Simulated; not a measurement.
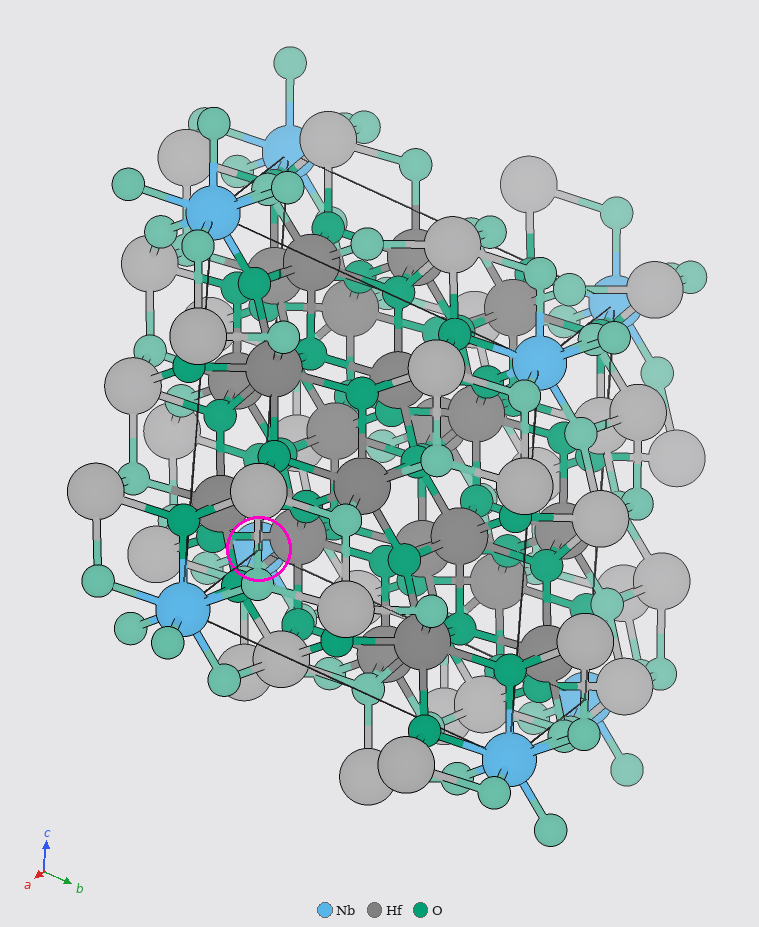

The crystal in a ball-and-stick representation, seen slightly off an axis. The lines enclose the cell (the run's own, in a reduced setting); boundary atoms appear with their images. Atoms outside the box are added where they are bonded to one inside, in fainter colours.

Cell parameters: a = 8.50 Å, b = 8.50 Å, c = 9.48 Å, α = 108.21°, β = 110.82°, γ = 104.79°.

The composition is Hf₁₅NbO₃₂.

Question: To which atoms is each Hf bonded?

Answer: Each Hf has seven O at about 2.0 to 2.3 Å. Not all metal-metal contacts are counted.

Question: What extended units do the bonds make?

Answer: The bonds build a three-dimensional framework.

Its origin is a structure as deposited in the Crystallography Open Database, repeated into a supercell with a point defect put in. The atoms were relaxed in a fixed cell with DFT, PBE, plane-wave PAW, scalar-relativistic, frozen cores.

At this level of theory the cell isn't at rest (compressed, at 5 GPa), so its distances can differ from those at equilibrium, the more so the softer the solid.

The run behind this (48 atoms in its input) took 8.6 min of wall time on 4 threads of Intel Xeon 6975P-C (Granite Rapids), with a peak memory of 6.5 GiB. The host was shared, so the time is rough. The program was a development build.
